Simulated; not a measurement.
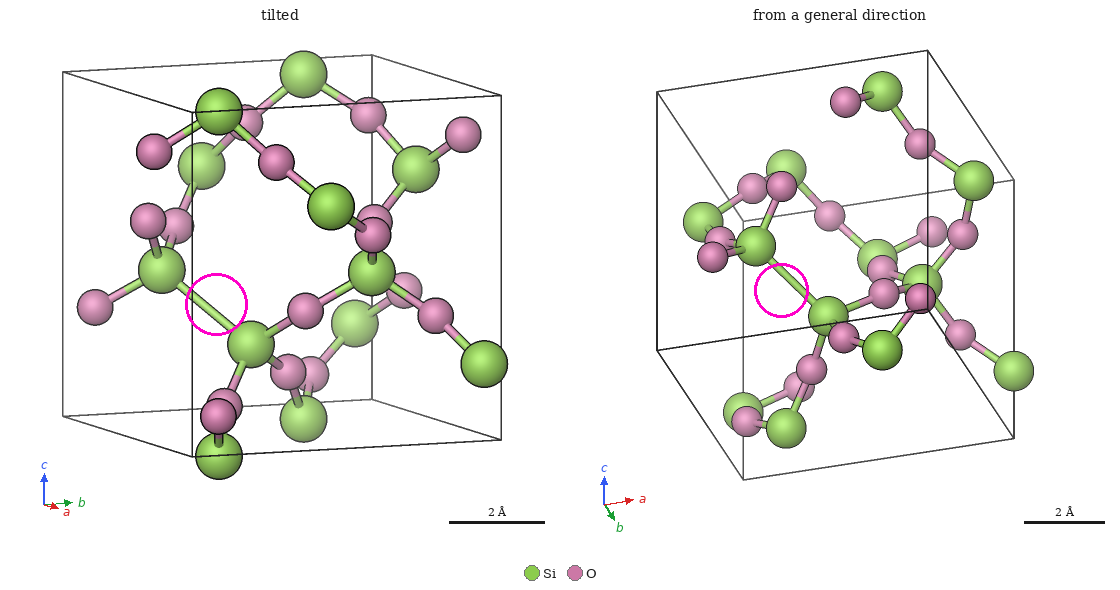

A ball-and-stick picture of a crystal structure, seen slightly off an axis and from a general direction. Lines trace the edges of the supercell. The host is SiO2, in a cell of 24 sites, and the cell is neutral. A ring marks the defect's site.

Q: What kind of defect was put in?

A: An oxygen vacancy. Around the empty site lie two Si at about 1.4 Å.

Setup: DFT PBE, scalar-relativistic, plane waves, PAW; a kinetic-energy cutoff of 420 eV, a 2×2×2 sampling of the Brillouin zone, Gaussian smearing of 0.02 eV, collinear spins.

Q: Does the defective cell carry a moment?

A: No net moment in this solution.

The atoms were relaxed in the host's cell with the program, DFT PBE, scalar-relativistic, plane waves, PAW.

The PBE relaxation behind this (23 atoms in its input) took 53 s on 8 threads of Arm Neoverse V1, with a peak memory of 1.3 GiB. The machine was shared, and the program was a development build.
